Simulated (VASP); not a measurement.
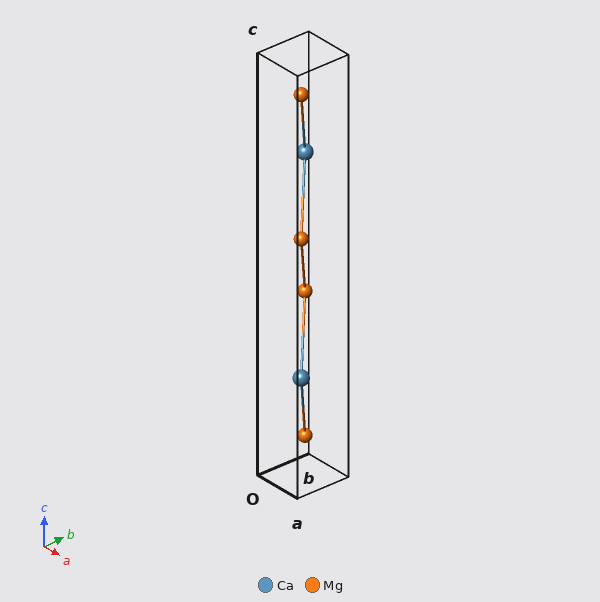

For CaMg2, a cell listed in the Materials Project, as set up for an electronic-structure calculation: one unit cell is drawn above. Geometry calculated from the standardised cell; symmetry tolerance 0.002 Å.

```cif
data_structure
_symmetry_space_group_name_H-M 'P 1'
_symmetry_Int_Tables_number 1
_cell_length_a 3.4683
_cell_length_b 3.4683
_cell_length_c 16.7985
_cell_angle_alpha 90.000
_cell_angle_beta 90.000
_cell_angle_gamma 120.000
_cell_volume 175.00
loop_
_atom_site_label
_atom_site_type_symbol
_atom_site_fract_x
_atom_site_fract_y
_atom_site_fract_z
_atom_site_occupancy
Ca1 Ca 0.66667 0.33333 0.25000 1
Ca2 Ca 0.33333 0.66667 0.75000 1
Mg1 Mg 0.33333 0.66667 0.42094 1
Mg2 Mg 0.33333 0.66667 0.07906 1
Mg3 Mg 0.66667 0.33333 0.92094 1
Mg4 Mg 0.66667 0.33333 0.57906 1
```

Q: What is its point group?

A: 6/mmm (D6h), order 24, hexagonal system: one sixfold axis, six twofold axes, seven mirror planes, an inversion centre.

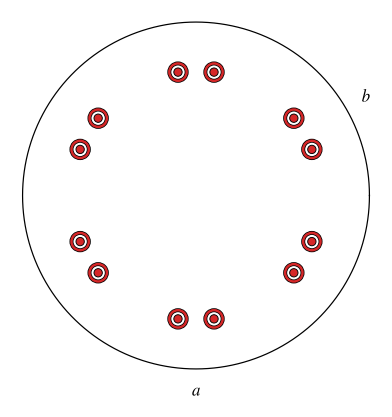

Stereographic projection: filled dots lie in the upper hemisphere, open rings in the lower. The poles are one general form. The c axis points at the viewer.

Q: What does this class allow?

A: Class 6/mmm is centrosymmetric, so neither piezoelectric nor pyroelectric; it is not chiral. Its Laue class is 6/mmm.

Timing: the PBE single point behind this (6 atoms in its input) took 2.5 min (wall time) on one MPI rank of Intel Xeon Platinum 8259CL (Skylake/Cascade Lake). Command: `mpirun -np 1 vasp_std > vasp.out`. The host was shared with other jobs.
